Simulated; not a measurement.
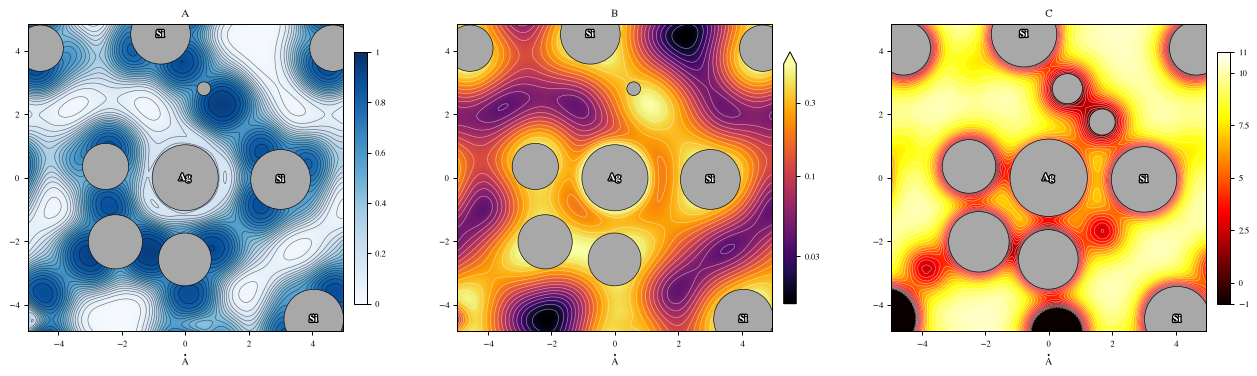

Si32Ag (cell charge +1, with a compensating background) (cell with a defect): 3 fields on the (011̄) plane of the calculation cell, with unlabelled colour scales. Grey discs cover the atomic cores.

Computed with DFT PBE, scalar-relativistic, plane waves, PAW.

The panels show electron localisation function, electrostatic potential energy of an electron and valence pseudo-density in some order. Assign them.

Answer. Panel A: electron localisation function. Panel B: valence pseudo-density. Panel C: electrostatic potential energy of an electron (low next to the atoms, rising into the space between them).

A run of the PBE relaxation behind this took 26 s of wall time on 4 threads of Intel Xeon Platinum 8581C (Emerald Rapids). Shared host; development build.
